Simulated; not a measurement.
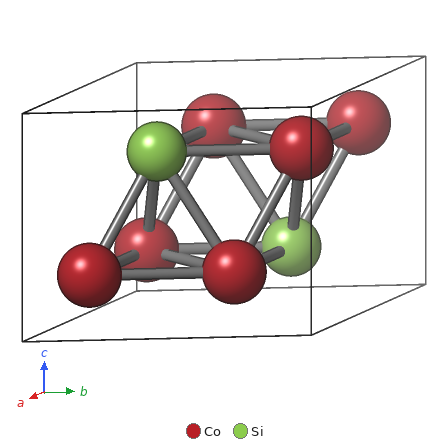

System: Co₃Si, space group P6_3/mmc (No. 194). The picture shows the cell.

Starting cell:
```xyz
8
Lattice="4.8891 0.0000 0.0000 -2.4446 4.2341 0.0000 0.0000 0.0000 3.9041" Properties=species:S:1:pos:R:3 pbc="T T T"
Co    0.0000    1.4093    2.9281
Co    1.2241    3.5295    2.9281
Co   -1.2241    3.5295    2.9281
Co    2.4446    2.8248    0.9760
Co    1.2205    0.7046    0.9760
Co    3.6687    0.7046    0.9760
Si    2.4446    1.4114    2.9281
Si    0.0000    2.8227    0.9760
```

How it was computed, with an electronic-structure code: all atoms of one element of a crystal moved along a line, all else fixed, by plane-wave density functional theory with PAW datasets, free energies less that of the undisturbed cell; scalar-relativistic. Level: PBEsol, no spin polarisation.

wave cutoff 420 eV; k mesh 12×12×10; occupations Gaussian; smearing width 0.15 eV; k shift (0, 0, 0) (mesh steps); start relaxed; moved element Si; direction (0, 0, 1) (Cartesian unit vector).

The points at displacement −0.225, −0.075, 0.15 and 0.3 follow from computed ones by symmetry.

Predict the energy change and force along the direction (sum over moved atoms) against displacement. The displacement takes the values −0.3000, −0.2250, −0.1500, −0.0750, 0.0000, 0.0375, 0.0750, 0.1125, 0.1500, 0.1875, 0.2250, 0.2625, 0.3000 Å.

The energy rises on both sides of the starting structure, which is therefore the lowest of these points. The energy change is 1.05 eV/cell at displacement −0.3000 Å and 1.05 eV/cell at 0.3000 Å; the lowest computed point is at displacement 0.0000 Å (0.00 eV/cell), in a single well. The force along the direction (sum over moved atoms) falls from 7.4 eV/Å at displacement −0.3000 Å to −7.4 eV/Å at 0.3000 Å, and changes sign near 0.000 Å. The harmonic force constant k (E = k x²/2 near the start) is 21.6 eV/Å².

| displacement (Å) | energy change (eV/cell) | force along the direction (sum over moved atoms) (eV/Å) |
| --- | --- | --- |
| −0.3000 | 1.05 | 7.4 |
| −0.2250 | 0.57 | 5.3 |
| −0.1500 | 0.25 | 3.4 |
| −0.0750 | 0.06 | 1.6 |
| 0.0000 | 0.00 | 0.0 |
| 0.0375 | 0.02 | −0.8 |
| 0.0750 | 0.06 | −1.6 |
| 0.1125 | 0.14 | −2.5 |
| 0.1500 | 0.25 | −3.4 |
| 0.1875 | 0.39 | −4.3 |
| 0.2250 | 0.57 | −5.3 |
| 0.2625 | 0.79 | −6.3 |
| 0.3000 | 1.05 | −7.4 |

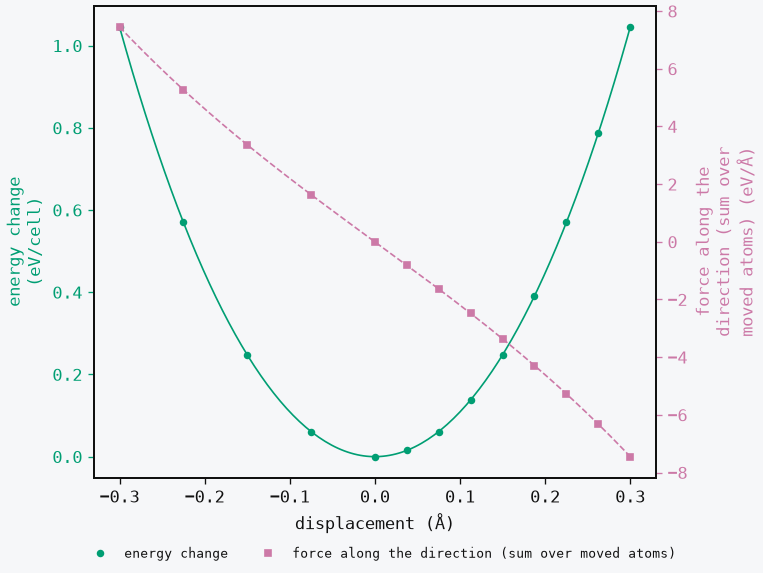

Caveats: no spin polarisation, a magnetic state may lie lower.

Timing: 9 of the runs behind this (PBEsol single point; inputs of 8 atoms) needed 5.5 to 14 s of wall time each (median 9.4 s), on 2 threads of AMD EPYC 9R45 (Zen 5). Launch command: `dft run input.yaml --threads 2 --pin off --max-ram 5120MiB --backend cpu --events-out ev --progress --plain --runs-dir out`. The hosts were shared, so the times are rough. The program was a development build.
